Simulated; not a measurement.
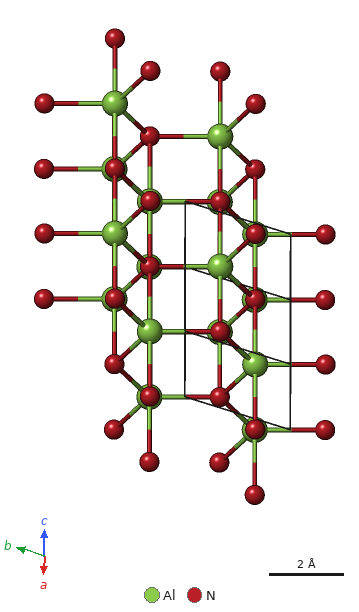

Reference structure: a symmetric starting cell of AlN. A ball-and-stick model of the cell of the calculation, repeated 2 × 2 × 2 with one cell outlined, seen from a free direction.

Theory: DFT PBEsol, scalar-relativistic, plane waves, PAW. Settings: plane-wave cutoff 420 eV; k-point mesh 9 × 9 × 6; occupations gaussian; smearing width 0.02 eV; no spin polarisation.

Change: The cell is strained by −1.0 % along c and +5.0 % across it (volume +9.3 %), the atoms keeping their fractional coordinates. No relaxation follows. The starting cell wasn't computed here and needn't be at equilibrium, so the pressure needn't be due to the change alone.

Input file:
```yaml
crystal:
  lattice:
    - [3.479013254, 0.0, 0.0]
    - [-1.739506627, 3.0129138581, 0.0]
    - [0.0, 0.0, 4.1473205196]
  atoms:
    - { symbol: Al, position: [0.33333333, 0.66666667, 0.75] }
    - { symbol: Al, position: [0.66666667, 0.33333333, 0.25] }
    - { symbol: "N", position: [0.33333333, 0.66666667, 0.25] }
    - { symbol: "N", position: [0.66666667, 0.33333333, 0.75] }
basis:
  ecutwfc: 420
kpoints:
  mp_grid: { grid: [9, 9, 6] }
hamiltonian:
  xc: pbesol
scf:
  occupations: { method: gaussian, width: 0.02 }
output:
  forces: true
  stress: true
  eigenvalues: true
```

Question: What does the calculation give for the changed structure?

Answer: The pressure is −18.7 GPa (not all of it need come from the change, since the unchanged cell can be under pressure at this level too). The principal stresses (compression positive) are −13.5 GPa along c and −21.4 GPa across it. All forces vanish by symmetry. Some distances before and after: Al–N 1.912 → 2.009 Å, Al–N 2.094 → 2.074 Å. The space group stays P6_3/mmc (No. 194).

Drawn alike, the variant:

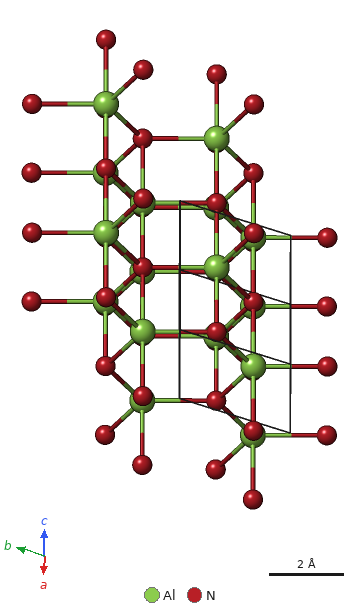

Timing: the PBEsol single point behind this (4 atoms in its input) took 1.2 s (wall time) on one thread (processor not recorded). The program was a development build.
